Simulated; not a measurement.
Structure data:

```cif
data_structure
_symmetry_space_group_name_H-M 'P 1'
_symmetry_Int_Tables_number 1
_cell_length_a 2.4589
_cell_length_b 2.4588
_cell_length_c 26.0740
_cell_angle_alpha 90.000
_cell_angle_beta 90.000
_cell_angle_gamma 120.000
_cell_volume 136.52
loop_
_atom_site_label
_atom_site_type_symbol
_atom_site_fract_x
_atom_site_fract_y
_atom_site_fract_z
_atom_site_occupancy
C1 C 0.66670 0.33339 0.28764 1
C2 C 0.33330 0.66661 0.28764 1
C3 C 0.16670 0.33339 0.42921 1
C4 C 0.83330 0.66661 0.42921 1
C5 C 0.66670 0.33339 0.57079 1
C6 C 0.33330 0.66661 0.57079 1
C7 C 0.16670 0.33339 0.71236 1
C8 C 0.83330 0.66661 0.71236 1
```

### Give a crystallographic description of this input.

The element is carbon. The cell holds eight atoms. C bonds to three C in a trigonal planar arrangement at 1.42 Å. The contacts within bonding distance build C layers parallel to (001).

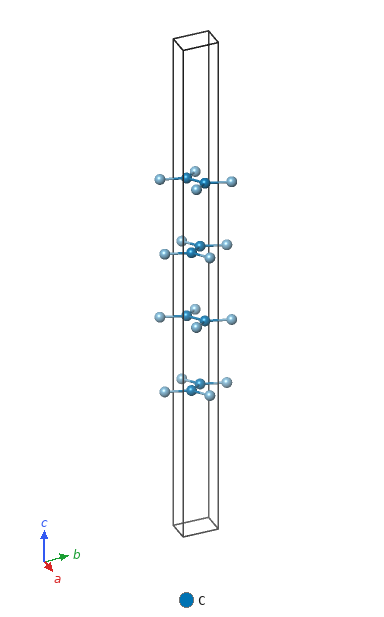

The structure above is drawn in ball-and-stick style and viewed slightly off an axis. The frame is the simulation cell; atoms at its boundary are shown with their periodic copies. The first bonded neighbours in the surrounding cells are also shown, in fainter colours.

Its origin is a structure based on an entry of the Crystallography Open Database, from which, or from its relaxed cell, a slab was cut. Earlier steps of the study may have refined or changed the cell and positions. A calculation with the program used it as input.

Cost: a run of the PBEsol single point behind this (8 atoms in its input) needed 14 s (wall time) on one thread of Intel Xeon Platinum 8375C (Ice Lake), with a peak memory of 0.46 GiB. The command was `dft run input.yaml --threads 1 --pin off --max-ram 2560MiB --backend cpu --events-out ev --progress --plain --runs-dir out`. The host was shared with other jobs. The program was a development build.
